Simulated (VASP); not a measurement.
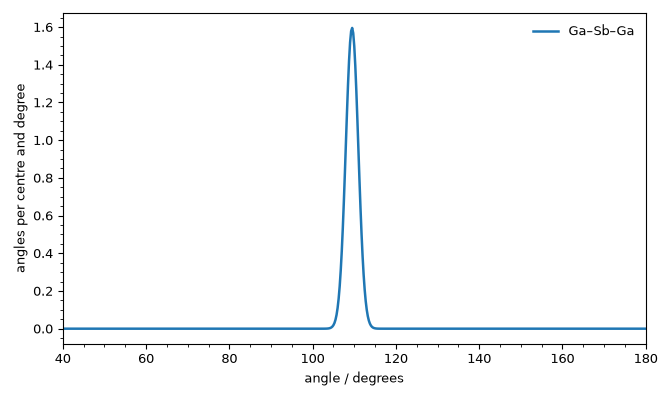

Bond-angle distributions computed from the structure of GaSb; each angle is a Gaussian of σ = 1.5°. Bonds counted: Ga–Sb up to 3.18 Å. Structure used: the end point of a relaxation with VASP Kohn-Sham DFT of a periodic cell, PBEsol with D3, VASP PAW PBE potentials, recommended (VASP 6.6.1).

### Where do the angles cluster?

Ga–Sb–Ga: 109° (6 per centre)

### What coordination geometry do the angles point to, counting the bonds named above alone?

Sb has 4 Ga neighbours in a tetrahedral arrangement.

The structure has space group F-43m (No. 216); other forms of this composition would give other results.

The PBEsol+D3 cell relaxation behind this (2 atoms in its input) took 39 s of wall time on one MPI rank of Intel Xeon 6975P-C (Granite Rapids). The host was shared with other jobs, which can slow a run.
